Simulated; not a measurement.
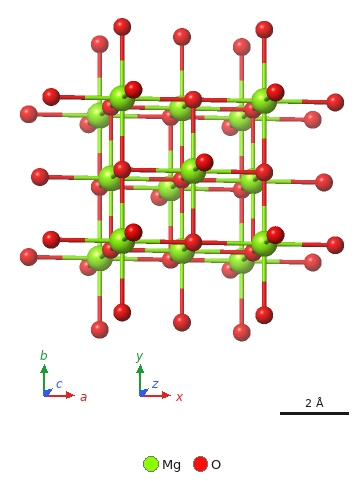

A scan of crystalline MgO (Fm-3m): the cell is strained in shear in the xy plane, with the atoms kept at their fractional coordinates. x, y and z are the Cartesian axes of the input. The picture shows the reference cell. Style: ball-and-stick. Shown: the conventional cell (4 times the calculation's cell), along the c axis, with a slight tilt. Lengths and directions refer to the drawn axes.

Theory: DFT PBE, scalar-relativistic, plane waves, PAW. Settings: plane-wave cutoff 420 eV; k-point mesh 10 × 10 × 10; occupations gaussian; smearing width 0.05 eV; no spin polarisation. Energies (free energies at the smearing named) are counted from the cell as listed in its source, which wasn't relaxed.

```xyz
2
Lattice="0.0000 2.1351 2.1351 2.1351 0.0000 2.1351 2.1351 2.1351 0.0000" Properties=species:S:1:pos:R:3 pbc="T T T"
Mg    0.0000    0.0000    0.0000
O     2.1351    2.1351    2.1351
```

### Give the energy at each point (the strain: −0.1000, −0.0750, −0.0500, −0.0250, 0.0000, 0.0125, 0.0250, 0.0375, 0.0500, 0.0625, 0.0750, 0.0875, 0.1000).

```tsv
engineering shear strain	E − E(ref) (meV/atom)
−0.1000	42.5
−0.0750	23.8
−0.0500	10.5
−0.0250	2.6
0.0000	0.0
0.0125	0.6
0.0250	2.6
0.0375	5.9
0.0500	10.5
0.0625	16.5
0.0750	23.8
0.0875	32.4
0.1000	42.5
```

Points that are alike by symmetry were computed once.

Of the computed points the lowest is at the strain 0.00, 0.0 meV/atom. The end points stand at 42.5 meV/atom (−0.10) and 42.5 meV/atom (0.10). The unrelaxed reference is under a pressure of −1.7 GPa. The distortion takes the space group from Fm-3m to Immm. At the strain −0.10 the cell of the drawing goes a 4.270 → 4.276 Å, b 4.270 → 4.276 Å, γ 90.0° → 95.7°.

The computed profile (hollow markers are points alike by symmetry):

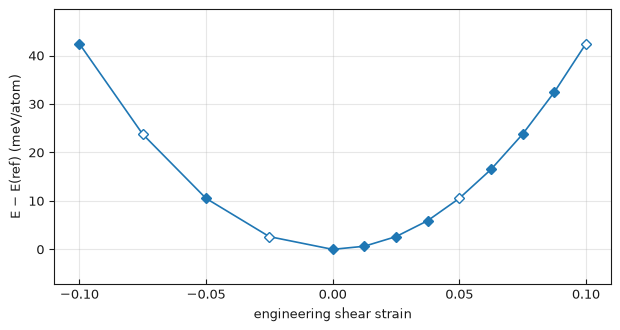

Run times: 9 of the runs behind this (PBE single point; inputs of 2 atoms) took 0.8 to 1.7 s of wall time each (median 1.2 s), on one thread of Intel Xeon 6975P-C (Granite Rapids) or Intel Xeon Platinum 8488C (Sapphire Rapids). Launch command: `dft run input.yaml --threads 1 --pin off --max-ram 2560MiB --backend cpu --events-out ev --progress --plain --runs-dir out`. The hosts were shared, so the times are rough. The program was a development build.
